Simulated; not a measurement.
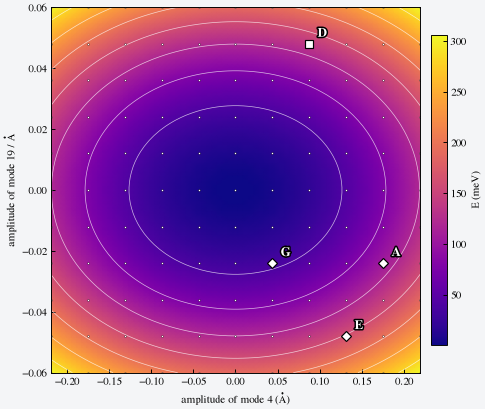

InP₃ (R-3m, No. 166; 8 atoms in the cell). The energy is mapped over two normal modes frozen in (zone-centre modes of the 8-atom cell of this scan). The first coordinate is: amplitude of mode 4 (73 cm⁻¹), largest displacement; the second: amplitude of mode 19 (390 cm⁻¹), largest displacement. Nothing is relaxed (the cell and all other modes fixed). The grid has 11 × 11 points; 36 points were computed and 85 follow by symmetry. Points are written as (first, second). Energies are in meV per cell, from the lowest grid point. Level of theory: DFT LDA, scalar-relativistic, plane waves, PAW. Settings: cutoff 420 eV, k-mesh 9×9×9, gaussian smearing 0.15 eV, no spin polarisation.

In the figure: a smooth colour map with a few white contour lines, dots at the grid points, lettered points. Between grid points the surface is interpolated.

Question: Is A the lowest point of the computed grid?

Answer: No. A lies 107 meV above the lowest grid point, which is at (0.000 Å, 0.000 Å).

Question: What kind of point is each of A, D, E, G: minimum, saddle, maximum or slope?

Answer: A: on a slope; D: on a slope; E: on a slope; G: on a slope. (In these two coordinates alone; a stationary point may lie a little off the grid point.)

PAW datasets: the set soft_1.

Time and hardware: the run behind this (8 atoms in its input) took 30 min on 4 threads of Arm Neoverse V1. Command: `dft run input.yaml --threads 4 --pin off --max-ram 8192MiB --backend cpu --events-out ev --progress --plain --runs-dir out`. The host was shared, and the program was a development build.
